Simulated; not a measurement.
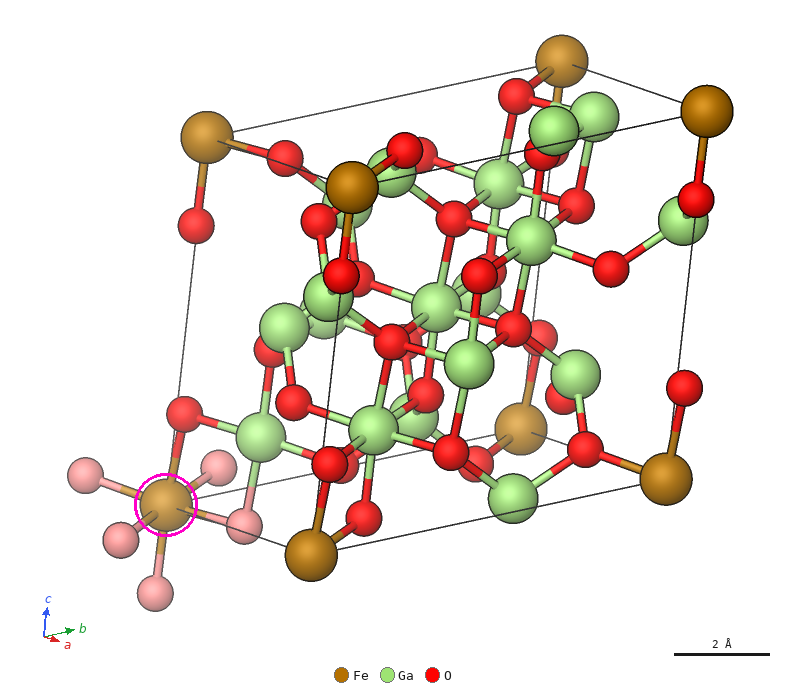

Shown here is a ball-and-stick view of the crystal, taken slightly off an axis. The simulation cell is outlined; an atom on or near a face, edge or corner is repeated at each equivalent position. The neighbours of the ringed atom that lie outside the box are added in fainter colours.

The lattice constants are a = 7.541 Å, b = 7.654 Å, c = 8.421 Å, α = 72.48°, β = 75.38°, γ = 67.31°.

The bonds drawn are Fe–O up to 2.57 Å, Ga–O up to 2.32 Å (cut-off distances).

The composition is Ga₁₅FeO₂₄.

Does the bonding give isolated units, chains, sheets or a framework?

Answer. The bonds build a three-dimensional framework.

One atom is circled. What is it, and what surrounds it?

Answer. It is the only iron atom in the cell, bonded to six O in a distorted octahedral arrangement at about 1.9 to 2.1 Å.

The initial geometry was a structure listed in the Materials Project, repeated into a supercell with a point defect put in. The atoms were relaxed in a fixed cell with the program, DFT PBEsol, scalar-relativistic, plane waves, PAW.

The PBEsol relaxation behind this (40 atoms in its input) took 5.7 min (wall time) on 4 threads of Intel Xeon at 2.5 GHz (Skylake/Cascade Lake), with a peak memory of 2.3 GiB. The host was shared with other jobs. The program was a development build.
